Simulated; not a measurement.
System: Sr.

Method: structures of one element relaxed from several starts, energies per atom over the lowest found; plane waves with PAW datasets, scalar-relativistic, 0 K, zero pressure, differences under 4 meV/atom not resolved, mostly without spin and no moment found where it was tried; k meshes differ from cell to cell, which blurs steps of a few meV. Level: r2SCAN.

- wave cutoff: 500 eV

The lowest cell of each common structure type is shown, the nine lowest types at most, among those that were run; symmetric cells are held by their symmetry and may be saddle points.

What does the calculation give for the energies of relaxed structures above the lowest found? The cases: simple hexagonal; dhcp; bcc; fcc; hcp; omega; 9R (Sm type); A15; beta-tin.

Fcc, dhcp, hcp and 9R (Sm type) lie lowest, within the 4 meV/atom that isn't resolved; among the types shown, next comes bcc, from 9.5 meV/atom up. In rising order: fcc (0.0), dhcp (2.3), hcp (2.3) and 9R (Sm type) (2.7), within 4 of each other; bcc (9.5); A15 (32.7); omega (54.6); simple hexagonal (214.7); beta-tin (246.4), in meV/atom.

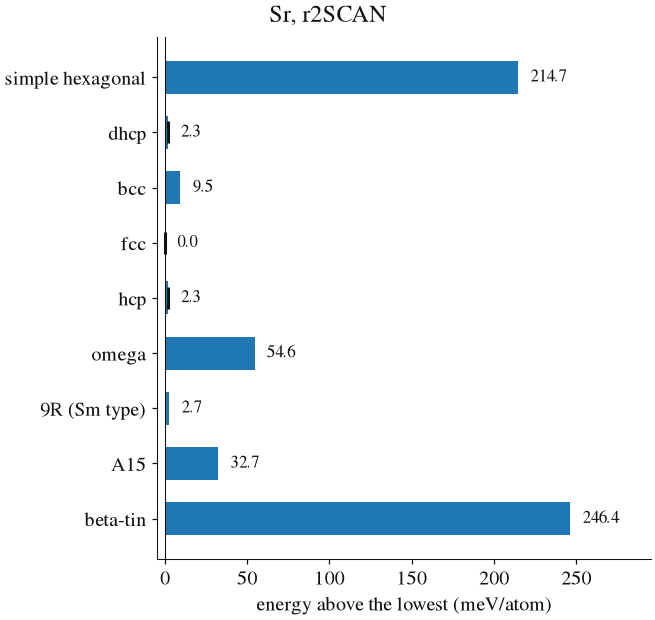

Caveats: lowest is a tie; the lowest cell of this level need not be the phase observed; 2 cells of other types, from 124 meV/atom up, lie in this range and aren't shown.

Cost: 14 timed runs behind this (r2SCAN cell relaxation) took 17 s to 9.6 min of wall time each (median 91 s), on 1 to 4 threads of Arm Neoverse V1 (where recorded). Some hosts were shared, so the times are rough. The program was a development build.
